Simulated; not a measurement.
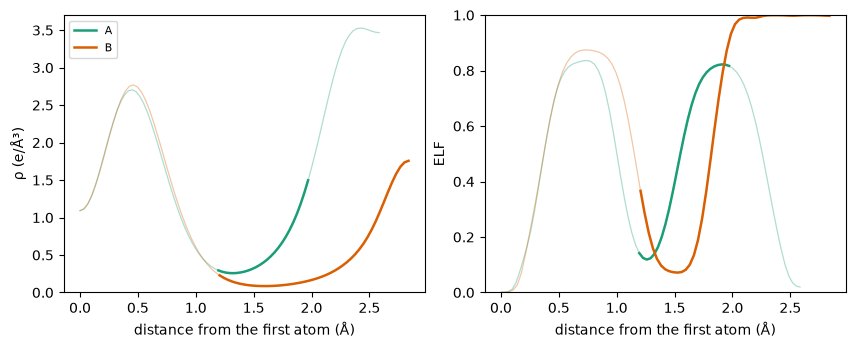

The picture shows: Sr2HN. Valence charge density (pseudo) and ELF along straight lines between neighbouring atoms. Thin, pale parts lie inside the atomic spheres.

Space group R-3m; a cell that goes back to a database of computed crystals (as listed there, or changed since), not necessarily the ambient phase; started from the database structure prototype, which need not be the ambient phase.

Method: DFT, PBE, plane waves, PAW.

Core electrons are frozen (PAW), and the valence fields are smoothed inside the atomic spheres.

Which curve belongs to which contact (Sr–H and Sr–N)? The first atom named is at distance zero.

Curve A: Sr–N (2.58 Å): ρ at the midpoint is about 0.26 e/Å³; the ELF peaks at about 0.80 in the valence shell of N, 0.7 Å from its nucleus, and drops to about 0.10 between the two atoms; a largely ionic contact. Curve B: Sr–H (2.84 Å): the density is about 0.11 e/Å³ at the midpoint; the ELF climbs to about 1 towards the hydrogen.

Time and hardware: the PBE band structure behind this (4 atoms in its input) took 4.8 s of wall time on 2 threads of Arm Neoverse V1, with a peak memory of 0.37 GiB. The host was shared with other jobs. The program was a development build.
